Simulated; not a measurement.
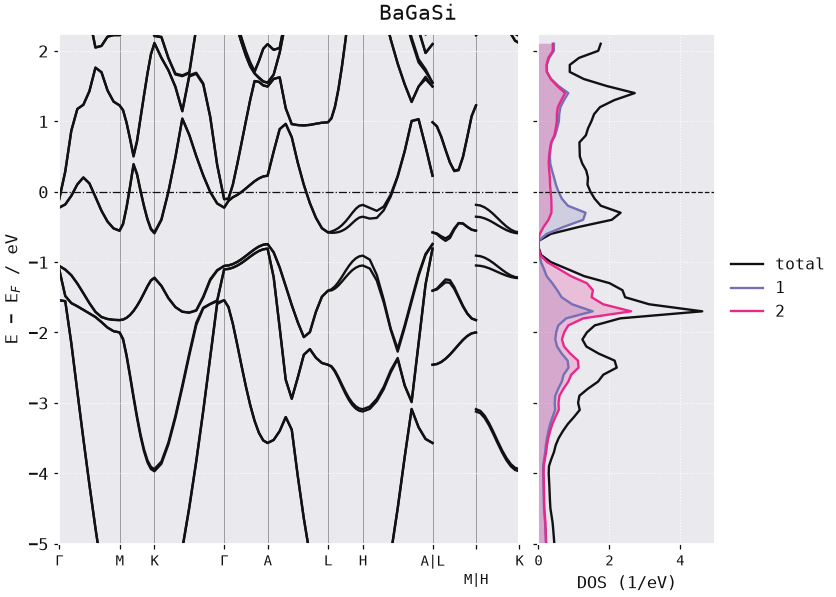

Band structure and density of states. Energies are counted from the Fermi level. The partial curves are projected on Löwdin-orthogonalised atomic shells; they sum to less than the total at higher energies, where shells without a projector contribute.

The material is BaGaSi, space group P-6m2, 3 atoms in the cell; a = 4.27 Å, b = 4.27 Å, c = 5.14 Å, α = 90.00°, β = 90.00°, γ = 120.00°.

Computed with an electronic-structure code: DFT PBE, spin-orbit coupling, plane waves, PAW, 12×12×8 k mesh, 420 eV cutoff, Gaussian smearing of 0.1 eV.

> The numbered curves are projections. Which is which? The candidates: Ga, Si.

1 is Ga; 2 is Si.

> Metal, semiconductor or insulator?

A metal: 4 spinor bands cross the Fermi level along this path (the two partners of a degenerate pair count as two).

Cost: the PBE single point with spin-orbit coupling behind this (3 atoms in its input) took 2 min (wall time) on one thread (processor not recorded). The program was a development build.
